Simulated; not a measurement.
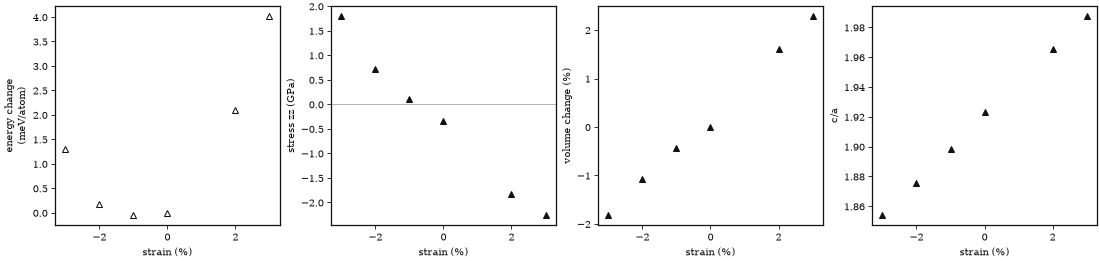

Plotted: energy change, stress zz, volume change and c/a against strain for Zn, space group P6_3/mmc (No. 194).

Cell as given: a = 2.595 Å, b = 2.595 Å, c = 4.991 Å, α = 90.00°, β = 90.00°, γ = 120.00°; 2 atoms.

Computed with an electronic-structure code: energy, stress and cell of a relaxed crystal along a series of strains, atoms and what the cell freedom names relaxed within the symmetry; stress is positive in compression; plane waves with PAW datasets, Γ-centred k mesh; energies extrapolated to zero smearing. Level: r2SCAN, no spin polarisation.

wave cutoff 500 eV; k mesh 24×24×10; occupations Gaussian; smearing width 0.1 eV; strain kind uniaxial along c; cell freedom lengths a and b free, angles held.

The point at strain 1 % is left out of the plot. What does the calculation give there?

```csv
strain (%),energy change (meV/atom),stress zz (GPa),volume change (%),c/a
1,0.68,-1.17,0.90,1.9432
```

Keep in mind: given cell holds a small stress on this mesh.

Wall-clock times with 2 atoms in the input: r2SCAN single point, 22 s; r2SCAN cell relaxation (6 runs), 3.4 to 4.1 min each. They ran on one thread of Arm Neoverse V1. Each time covers all that its run computed. The hosts were shared with other jobs. The program was a development build.
